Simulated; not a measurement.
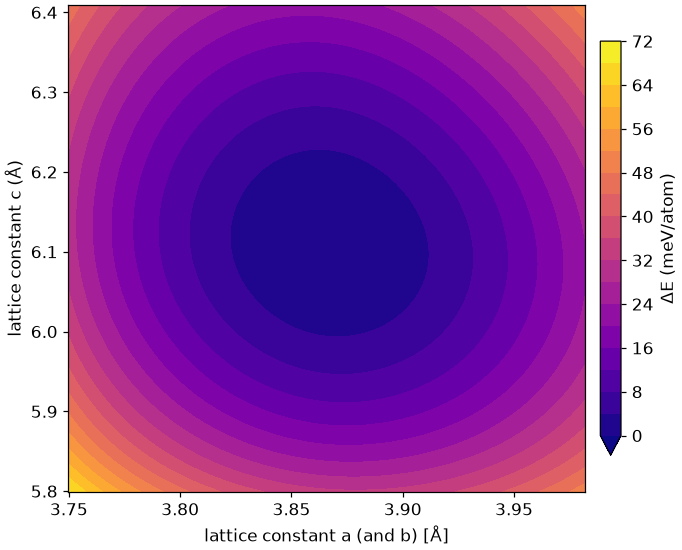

SnP (I4mm, No. 107; 2 atoms in the cell). The energy is mapped over the lattice constants a and c of the conventional cell. First axis: lattice constant a (and b). Second axis: lattice constant c. Nothing is relaxed (fractional coordinates fixed). Grid: 5 × 5 points. Points are written as (first, second). Energies are in meV/atom, from the lowest grid point. The calculation used an electronic-structure code, DFT PBE, scalar-relativistic, plane waves, PAW. Settings: cutoff 420 eV, k-mesh 16×16×16, gaussian smearing 0.15 eV, no spin polarisation.

In the figure: filled contours. Between grid points the surface is interpolated.

The lowest grid point is at (3.866 Å, 6.104 Å). No other kind of well shows on this grid. The highest grid point, (3.750 Å, 5.799 Å), lies 68.6 meV/atom above the lowest. Round the minimum the two coordinates are weakly coupled (coupling 0.09 in units of the two stiffnesses).

The level of theory is changed to the program, DFT PBEsol, scalar-relativistic, plane waves, PAW; with it change the cell, relaxed at the new level (first cell vector 4.014 Å, before 4.097 Å); the new grid has 5 × 5 points, laid about the new relaxed structure.

Question: What will the new map look like?

Answer: The minimum (interpolated where it lies between grid points) moves from (3.866 Å, 6.104 Å) to (3.821 Å, 5.938 Å). The curvature at the minimum changes from about 7.9 to 8.8 eV/Å² along lattice constant a (and b) and from about 1.1 to 1.3 eV/Å² along lattice constant c (per cell).

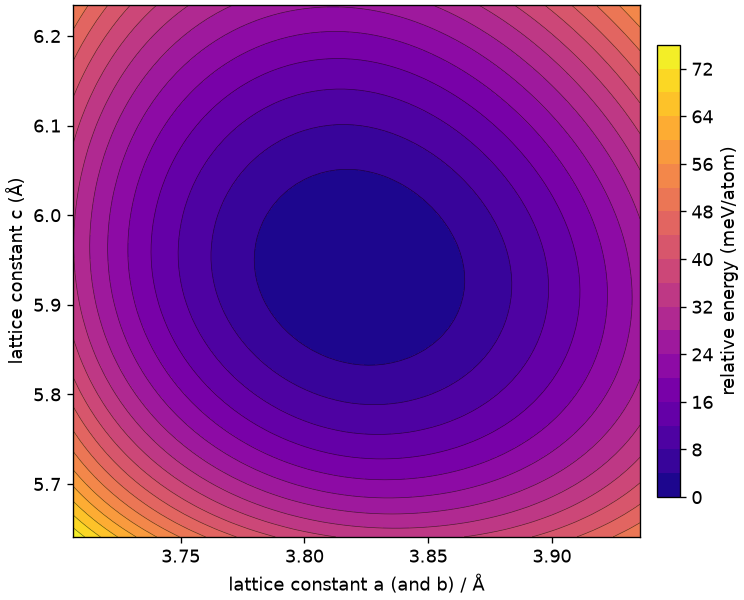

The map after the change, on a colour scale of its own. Drawn: filled contours. Between grid points the surface is interpolated.

Cost: of two timed runs behind this (inputs of 2 atoms), the shorter needed 7.9 min of wall time and the longer 8 min, on one thread of Arm Neoverse V2. Launch command: `dft run input.yaml --threads 1 --pin off --max-ram 2048MiB --backend cpu --events-out ev --progress --plain --runs-dir out`. The hosts were shared, and the program was a development build.
